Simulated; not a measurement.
## Electronic structure of Zn6H2S6O (slab) in real space

The calculation's input:

```
crystal:
  lattice:
    - [7.6977453978, 0.0, 0.0]
    - [-3.8488726989, 6.6664430664, 0.0]
    - [0.0, 0.0, 26.636930648]
  atoms:
    - { symbol: S, position: [0.5, 0.0, 0.3003349037] }
    - { symbol: S, position: [0.5, 0.5, 0.3003349037] }
    - { symbol: S, position: [0.0, 0.0, 0.3003349037] }
    - { symbol: S, position: [0.0, 0.5, 0.3003349037] }
    - { symbol: Zn, position: [0.1666666667, 0.8333333333, 0.3298295876] }
    - { symbol: Zn, position: [0.1666666667, 0.3333333333, 0.3298295876] }
    - { symbol: Zn, position: [0.6666666667, 0.8333333333, 0.3298295876] }
    - { symbol: Zn, position: [0.6666666667, 0.3333333333, 0.3298295876] }
    - { symbol: S, position: [0.6666666667, 0.8333333333, 0.4183136393] }
    - { symbol: S, position: [0.6666666667, 0.3333333333, 0.4183136393] }
    - { symbol: S, position: [0.1666666667, 0.8333333333, 0.4183136393] }
    - { symbol: S, position: [0.1666666667, 0.3333333333, 0.4183136393] }
    - { symbol: Zn, position: [0.3333333333, 0.6666666667, 0.4361784965] }
    - { symbol: Zn, position: [0.3333333333, 0.1666666667, 0.4361784965] }
    - { symbol: Zn, position: [0.8333333333, 0.6666666667, 0.4361784965] }
    - { symbol: Zn, position: [0.8333333333, 0.1666666667, 0.4361784965] }
    - { symbol: S, position: [0.8333333333, 0.6666666667, 0.5464285213] }
    - { symbol: S, position: [0.8333333333, 0.1666666667, 0.5464285213] }
    - { symbol: S, position: [0.3333333333, 0.6666666667, 0.5464285213] }
    - { symbol: S, position: [0.3333333333, 0.1666666667, 0.5464285213] }
    - { symbol: Zn, position: [0.5, 0.5, 0.5498967733] }
    - { symbol: Zn, position: [0.5, 0.0, 0.5498967733] }
    - { symbol: Zn, position: [0.0, 0.5, 0.5498967733] }
    - { symbol: Zn, position: [0.0, 0.0, 0.5498967733] }
    - { symbol: O, position: [0.0792752722, 0.3113827527, 0.6386081954] }
    - { symbol: H, position: [0.1666666667, 0.3333333333, 0.6092129167] }
    - { symbol: H, position: [0.1666666667, 0.3333333333, 0.6680072283] }
    - { symbol: O, position: [0.7349436686, 0.815467217, 0.6393590327] }
    - { symbol: H, position: [0.6666666667, 0.8333333333, 0.609963754] }
    - { symbol: H, position: [0.6666666667, 0.8333333333, 0.6687580656] }
basis:
  ecutwfc: 420
kpoints:
  mp_grid: { grid: [3, 3, 1] }
hamiltonian:
  xc: pbe
scf:
  occupations: { method: gaussian, width: 0.05 }
output:
  forces: true
  eigenvalues: true
  write_density: true
  write_potential: true
  elf: true
  volumetric_format: npy
relax:
  adjacent_minimum: "off"
  f_tol: 0.04
  max_steps: 100
  constraints: [{ sites: [0, 1, 2, 3, 4, 5, 6, 7, 8, 9, 10, 11] }]
efield:
  axis: 3
  dipole_correction: true
  ramp_width: 0.04
```

Command:

```sh
dft run input.yaml --threads 4 --pin off --max-ram 12288MiB --backend cpu --events-out ev --progress --plain --runs-dir out
```

The fields are those of the run's last geometry, not of the input's.

Relaxed with some atoms or directions held in place (force components of up to 1.2 eV/Å remain); the SCF solution may not be the lowest one.

All numbers below come from DFT PBE, scalar-relativistic, plane waves, PAW.

Core electrons are frozen (PAW), and the valence fields are smoothed inside the atomic spheres.

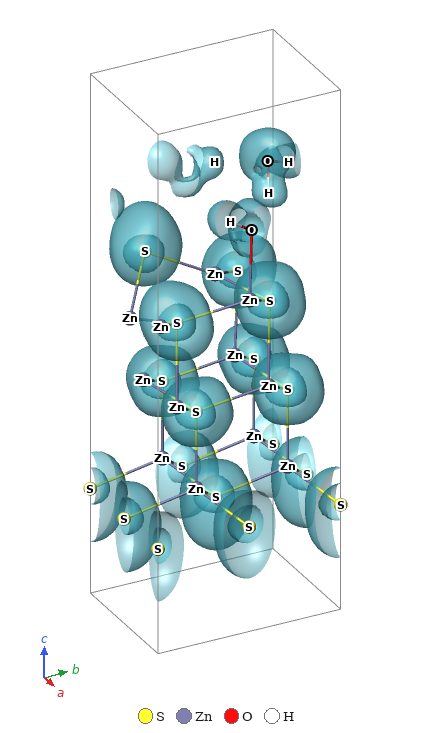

Figure 1. Isosurface of the electron localisation function at 0.75 (cyan), seen slightly off an axis. Core shells and regions of very low density are left out. Sticks mark near contacts.

Describe the localisation domains.

The ELF exceeds this value in twelve regions wrapped around S (the valence shell of each) and two joined regions spread over several atoms (H, O), in which their bonds and any lone pairs are merged, counted in one cell of 30 atoms. Counts are for one cell; the picture repeats the cell along the surface. Along the contacts the grid gives the following. O–H (0.97 Å): the ELF climbs to about 1 towards the hydrogen, as it does in any bond to H (an ordinary covalent bond to hydrogen). Zn–O (2.13 Å): the ELF peaks at about 0.90 in the valence shell of O, 0.6 Å from its nucleus, and is about 0.20 at the midpoint; no localised pair shows between them.

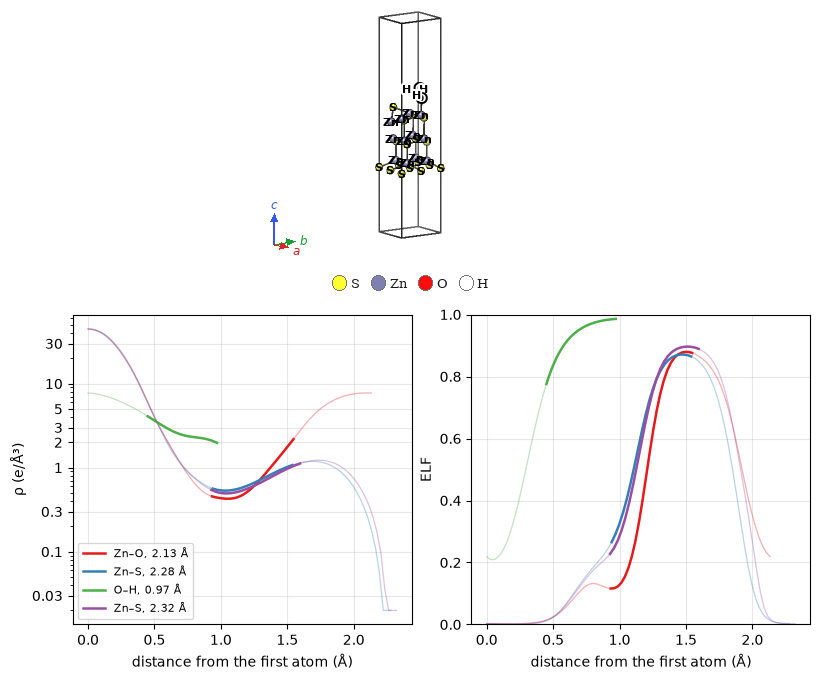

Figure 2. Valence pseudo-density and electron localisation function along straight lines between neighbouring atoms. Thin, pale parts lie inside the atomic spheres. The structure is drawn too.

What can be read from the curves?

Zn–O (2.13 Å): ρ at the midpoint is about 0.43 e/Å³; the ELF peaks at about 0.90 in the valence shell of O, 0.6 Å from its nucleus, and is about 0.20 at the midpoint (no localised pair shows between them).
Zn–S (2.28 Å): ρ at the midpoint is about 0.57 e/Å³; the ELF peaks at about 0.85 in the valence shell of S, 0.8 Å from its nucleus, and is about 0.55 at the midpoint.
O–H (0.97 Å): ρ at the midpoint is about 3.8 e/Å³; the ELF climbs to about 1 towards the hydrogen (an ordinary covalent bond to hydrogen).
Zn–S (2.32 Å): the density is about 0.53 e/Å³ at the midpoint; the ELF peaks at about 0.90 in the valence shell of S, 0.8 Å from its nucleus, and is about 0.60 at the midpoint.

Cost: a run of the PBE relaxation behind this (30 atoms in its input) took 37 min on 4 threads of Arm Neoverse V2, with a peak memory of 4 GiB. The host was shared, so the time is rough. The program was a development build.
